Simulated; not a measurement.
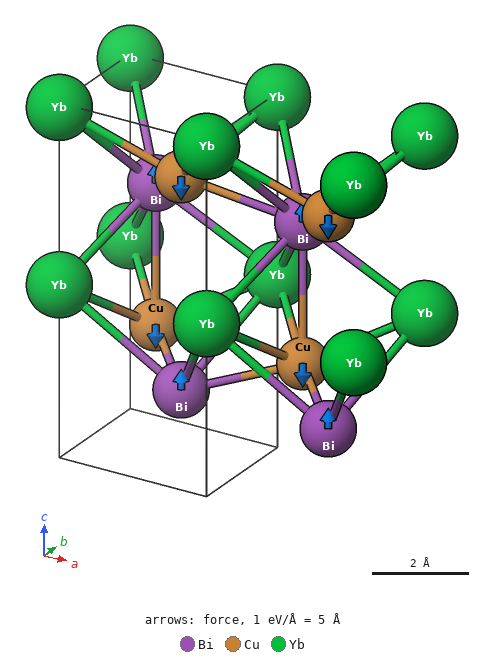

Starting geometry of crystalline YbCuBi (set up in P6_3mc) with the computed forces as blue arrows. The picture is a ball-and-stick view of the cell of the calculation, repeated 2 × 1 × 1 with one cell outlined, seen slightly off an axis.

All numbers below come from DFT PBE, scalar-relativistic, plane waves, PAW.

The input:
```yaml
crystal:
  lattice:
    - [4.65126158, 0.0, 0.0]
    - [-2.32563079, 4.02811069, 0.0]
    - [0.0, 0.0, 7.62806796]
  atoms:
    - { symbol: Bi, position: [0.6666666667, 0.3333333333, 0.218422] }
    - { symbol: Bi, position: [0.3333333333, 0.6666666667, 0.718422] }
    - { symbol: Cu, position: [0.3333333333, 0.6666666667, 0.319311] }
    - { symbol: Cu, position: [0.6666666667, 0.3333333333, 0.819311] }
    - { symbol: Yb, position: [0.0, 0.0, 0.487467] }
    - { symbol: Yb, position: [0.0, 0.0, 0.987467] }
basis:
  ecutwfc: 420
kpoints:
  mp_grid: { grid: [9, 9, 4] }
hamiltonian:
  xc: pbe
scf:
  occupations: { method: gaussian, width: 0.05 }
output:
  forces: true
  stress: true
  eigenvalues: true
  write_density: true
  write_potential: true
  elf: true
  volumetric_format: npy
relax:
  adjacent_minimum: "off"
  f_tol: 0.005
  max_steps: 80
  cell: { stress_tol: 0.05 }
```

Run as
```bash
dft run input.yaml --threads 8 --pin off --max-ram 14336MiB --backend cpu --events-out ev --progress --plain --runs-dir out
```

Q: What follows when this structure is relaxed?

A: It isn't relaxed: the largest force vector, on Cu atoms, is 0.11 eV/Å. The atoms end up moving mostly along the starting forces (cosine between the two patterns 0.95). The largest moves relative to the cell, 0.046 Å, are those of Cu3 and Cu4. Cu4 goes along −c. By element the largest moves are Cu 0.046 Å, Bi 0.027 Å, Yb 0.020 Å. The drawn cell changes as follows: a = b 4.651 → 4.674 Å (+0.5 %), c 7.628 → 7.541 Å (−1.1 %); the volume changes by −0.2 %. Some distances before and after: Bi1–Cu4 3.044 → 3.083 Å, Cu3–Yb5 2.976 → 3.010 Å, Bi1–Cu3 2.794 → 2.785 Å, Bi1–Yb5 3.380 → 3.372 Å. The space group stays P6_3mc (No. 186). After 4 accepted moves (5 points after the start) the energy has fallen by 2.0 meV per atom. The largest force component goes from 0.11 to 0.00057 eV/Å. Pressure: 0.17 GPa at the start and 0.00 GPa at the end. The SCF was repeated once at an unchanged geometry on a basis and grid sized afresh for the cell, which shifted the energy by less than 0.05 meV per atom at most.

Limits of the set-up: 4f states are treated without a Hubbard U.

Run time: the PBE cell relaxation behind this (6 atoms in its input) took 56 s on 8 threads of Arm Neoverse V1, with a peak memory of 0.9 GiB. The host was shared, so the time is rough. The program was a development build.
